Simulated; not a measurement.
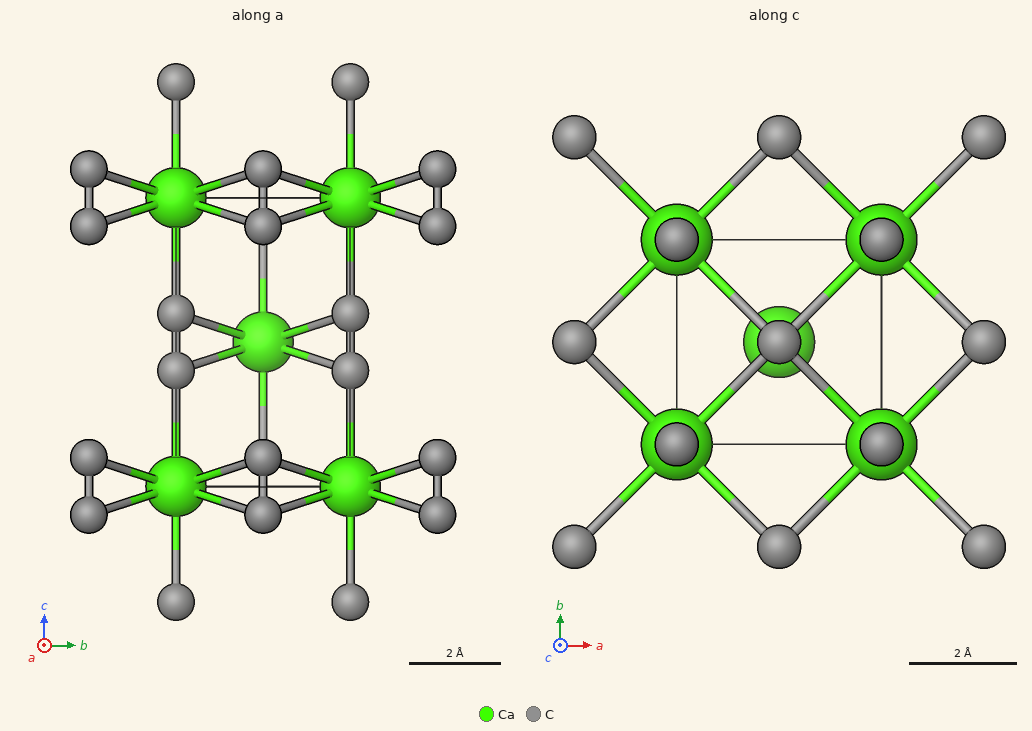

The image is a ball-and-stick drawing of a crystal, viewed along the a axis and along the c axis. Atoms at the boundary of the conventional unit cell (the box) are drawn once for each face, edge or corner they touch. Some neighbours outside the box are added.

CaC₂, space group I4/mmm (No. 139), a = 3.84 Å, b = 3.84 Å, c = 6.35 Å, α = 90.00°, β = 90.00°, γ = 90.00°.

Results below were computed with an electronic-structure code, DFT PBE+D3(BJ), scalar-relativistic, plane waves, PAW; the settings were wavefunction cutoff 420 eV, k-points about 0.23 Å⁻¹ apart, Gaussian smearing of 0.02 eV, no spin polarisation.

Question: Is the electronic structure metallic or gapped?

Answer: A semiconductor at this level, with a gap of 1.23 eV on the k-mesh (the true edges may lie between mesh points, so the gap can be somewhat smaller).

The cell started as a structure listed in the Materials Project. The geometry was optimised with DFT PBE+D3(BJ), scalar-relativistic, plane waves, PAW.

Cost: the PBE+D3(BJ) cell relaxation behind this (3 atoms in its input) needed 35 s (wall time) on one thread of Arm Neoverse V1. Launch command: `dft run input.yaml --threads 1 --pin off --max-ram 2560MiB --backend cpu --events-out ev --progress --plain --runs-dir out`. The host was shared, and the program was a development build.
